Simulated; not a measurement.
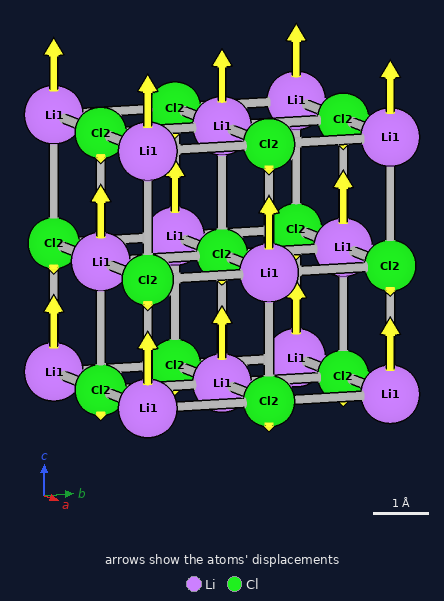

The lowest optical mode of solid LiCl relaxed at 6 GPa, space group Fm-3m (No. 225), at the zone centre. Displacements are drawn as yellow arrows; their common scale and sign are arbitrary. A ball-and-stick model of the conventional cell (4 times the calculation's cell), seen slightly off an axis. Lengths and directions refer to the drawn axes.

Level of theory: DFT LDA, scalar-relativistic, plane waves, PAW. Settings: plane-wave cutoff 420 eV; k-point mesh 8 × 8 × 8; occupations fixed; target pressure 6 GPa; no spin polarisation.

Frequencies are those without the non-analytic (LO–TO) term.

Is the structure stable against all modes at this point?

Answer. Yes: this softest mode has a real frequency, and so have all others here. That speaks for this wave vector alone: the rest of the zone isn't judged here. This is the T₁u mode (triply degenerate; one member of the set is drawn) at 307 cm⁻¹, the only optical level, infrared-active by symmetry. The Li sublattice moves against the Cl sublattice, along c; it stretches short Cl–Li bonds (2.39 Å); the kinetic energy is shared as Li 84 %, Cl 16 %. Its infrared intensity is 15 (D/Å)²/amu for the set. The value is the transverse one; the longitudinal partner lies at 462 cm⁻¹.

Cost: the LDA phonon run behind this took 13 s on one thread of Arm Neoverse V2, with a peak memory of 0.33 GiB. Command: `dft run input.yaml --threads 1 --pin off --max-ram 1228MiB --backend cpu --events-out ev --progress --plain --runs-dir out`. The host was shared with other jobs. The program was a development build.
